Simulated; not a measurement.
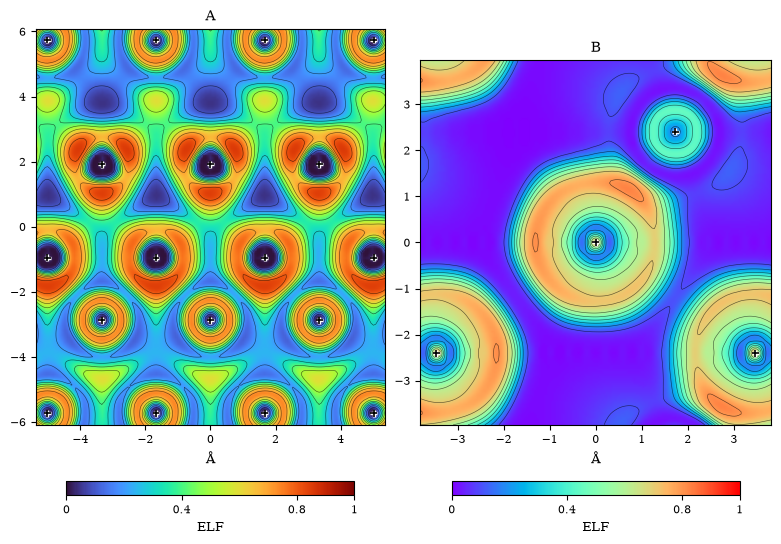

The electron localisation function of 2 systems, each on a plane through atoms (crosses mark nuclei in the plane).

Method: Kohn-Sham DFT of a periodic cell, PBEsol, built-in PAW.

System 1: TaP, the (100) plane of the conventional cell. Space group I4₁md; a cell that goes back to a database of computed crystals (as listed there, or changed since), not necessarily the ambient phase; computed pressure about −8 GPa in this cell.

```
CELL_PARAMETERS angstrom
3.34702 0.00000 0.00000
0.00000 3.34702 0.00000
0.00000 0.00000 11.47690
ATOMIC_POSITIONS crystal
Ta 0.00000 0.00000 0.49958
Ta 0.50000 0.50000 0.99958
Ta 0.50000 0.00000 0.24958
Ta 0.00000 0.50000 0.74958
P 0.50000 0.50000 0.41642
P 0.00000 0.00000 0.91642
P 0.00000 0.50000 0.16642
P 0.50000 0.00000 0.66642
```

System 2: MgI2, the (110) plane of the conventional cell. Space group P-3m1; not relaxed (largest force 0.4 eV/Å).

### Which map belongs to which system?

Panel A is system 1, TaP: the plane holds Ta and P. Ta–P (2.54 Å): the ELF peaks at about 0.80 in the valence shell of P, 0.9 Å from its nucleus, and is about 0.40 at the midpoint. Panel B is system 2, MgI2: the plane holds I and Mg. Mg–I (2.96 Å): the ELF peaks at about 0.80 in the valence shell of I, 1.4 Å from its nucleus, and falls to about 0.05 next to Mg; a closed-shell, largely ionic contact.

Of two timed runs behind this (PBEsol single point; inputs of 3 to 4 atoms), the shorter took 14 s of wall time and the longer 33 s, on 2 threads of Intel Xeon at 2.5 GHz (Skylake/Cascade Lake). Launch command: `dft run input.yaml --threads 2 --pin off --max-ram 5632MiB --backend cpu --events-out ev --progress --plain --runs-dir out`. The hosts were shared, so the times are rough. The program was a development build.
